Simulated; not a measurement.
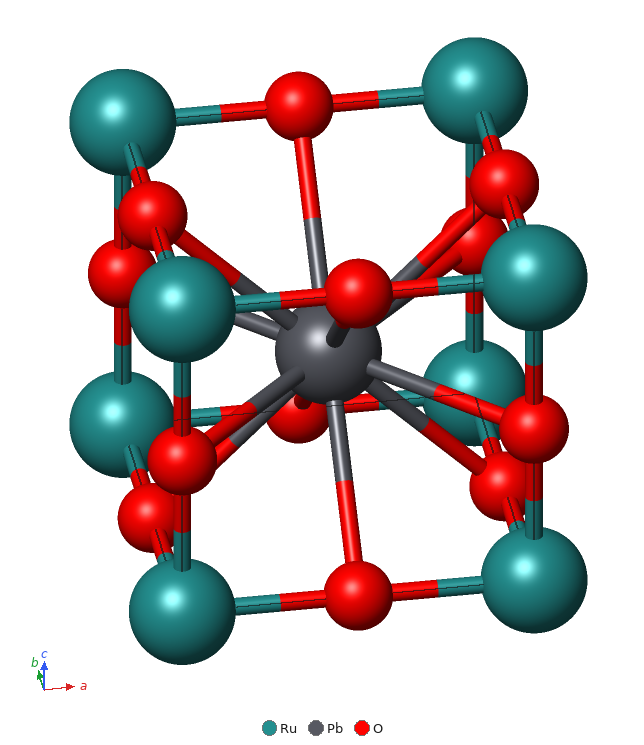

The figure gives a ball-and-stick picture of the atoms, viewed from a general direction. The outline marks the conventional unit cell.

Sticks mark O–Pb up to 3.25 Å, O–Ru up to 2.52 Å (cut-off distances).

Question: What composition does the cell have?

Answer: RuPbO3. The cell holds 1 Ru, 1 Pb, 3 O, counting shared atoms by their share.

Question: Identify the Bravais lattice.

Answer: Primitive cubic.

Question: Give the prototype.

Answer: Cubic perovskite.

Question: How do the bonded atoms link up through the crystal?

Answer: The bonds build a three-dimensional framework.

It derives from a structure listed in the Materials Project. Earlier steps of the study, as a rule a relaxation of our own, may have changed the cell and positions, so they can lie some per cent off the listed ones. An electronic-structure calculation with the program was run on it.

Cost: a run of the PBE single point behind this (5 atoms in its input) took 9.6 s on one thread of Intel Xeon Platinum 8259CL (Skylake/Cascade Lake), with a peak memory of 0.39 GiB. The host was shared, and the program was a development build.
